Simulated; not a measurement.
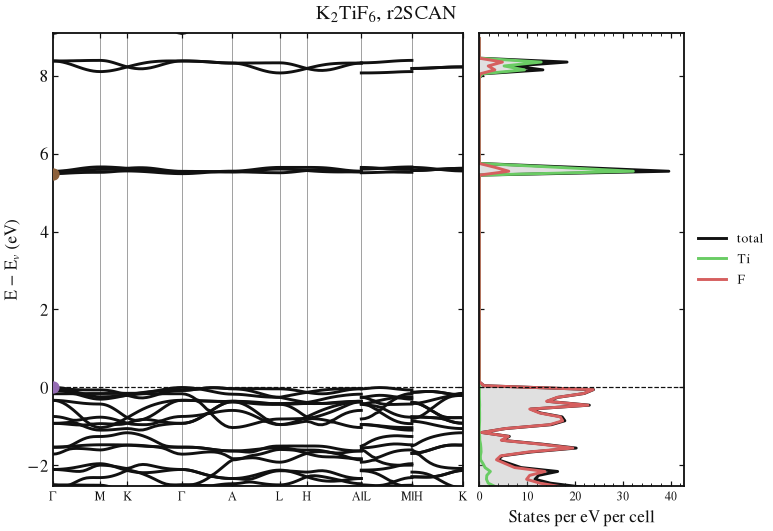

Write a caption that states what the plot shows.

Band structure and density of states of K₂TiF₆, space group P-3m1 (No. 164), 9 atoms in the cell. Method: DFT r2SCAN, scalar-relativistic, plane waves, PAW, no spin polarisation, 6×6×6 k mesh, Gaussian smearing of 0.02 eV. Energies are counted from the top of the valence band. The partial curves are projected on Löwdin-orthogonalised atomic shells.

An insulator. The gap along this path is 5.48 eV and direct: both edges lie at Γ. The top valence level at Γ is a single band, not degenerate (spin aside). The next level lies only 0.08 eV lower. The top valence band spans 0.2 eV and the lowest conduction band 0.1 eV. The direct gaps are 5.56 eV at A, 5.58 eV at M and 5.70 eV at K.

A run of the r2SCAN single point behind this (9 atoms in its input) took 74 s on 2 threads of Arm Neoverse V2, with a peak memory of 1.1 GiB. The host was shared, so the time is rough. The program was a development build.
